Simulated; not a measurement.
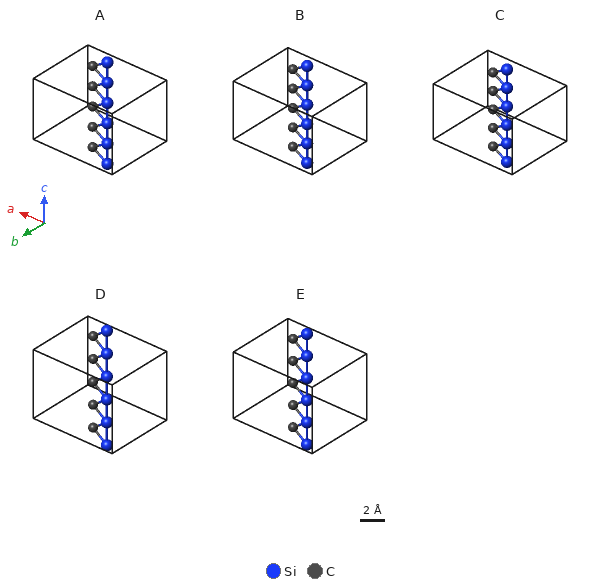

5 geometries from one relaxation of a wire of composition SiC, in shuffled order. Style: ball-and-stick. Shown: the 3 repeat of the cell, with the vacuum cut short, from a free direction.

Case: strip chain of atoms.

Method: DFT PBE, scalar-relativistic, plane waves, PAW. Settings: plane-wave cutoff 420 eV; k-point mesh 1 × 1 × 35; occupations gaussian; smearing width 0.05 eV; collinear spin; cell relaxed at fixed a, b, alpha, beta, gamma; force threshold 0.01 eV/Å; at most 45 steps.

> Order the frames from highest to lowest energy.

C, B, A, E, D. They are steps 0, 1, 2, 4, 11, at +1.932 eV per cell of the calculation, +1.043 eV per cell of the calculation, +0.519 eV per cell of the calculation, +70.3 meV per cell of the calculation relative to the last. After 9 accepted moves (11 points after the start) the energy has fallen by 1.932 eV per cell of the calculation. The largest force component goes from 4.2 to 0.0079 eV/Å. The SCF was repeated twice at an unchanged geometry on a basis and grid sized afresh for the cell, which shifted the energy by 30.1 meV per cell of the calculation at most. The largest moves relative to the structure's centre, 0.013 Å, are those of Si and C atoms. Largest moves by element: Si 0.013 Å, C 0.013 Å. Along the periodic axis the drawn cell goes c 5.428 → 6.726 Å (+23.9 %). Some distances before and after: C–C 1.809 → 2.242 Å, Si–Si 1.809 → 2.242 Å, C–Si 1.783 → 1.881 Å. Bond angles that change, for instance: C–Si–C 61.0° → 73.2°, Si–C–Si 61.0° → 73.2°, Si–Si–C 120.5° → 126.6°. The program noted that the starting moments weren't kept. Cost: 2.5 min on 2 threads of Intel(R) Xeon(R) Platinum 8259CL CPU @ 2.50GHz (Skylake/Cascade Lake) (shared host), peak memory 0.58 GiB.

Limits of the set-up: the k-point mesh may be coarse for a cell with partly filled bands.
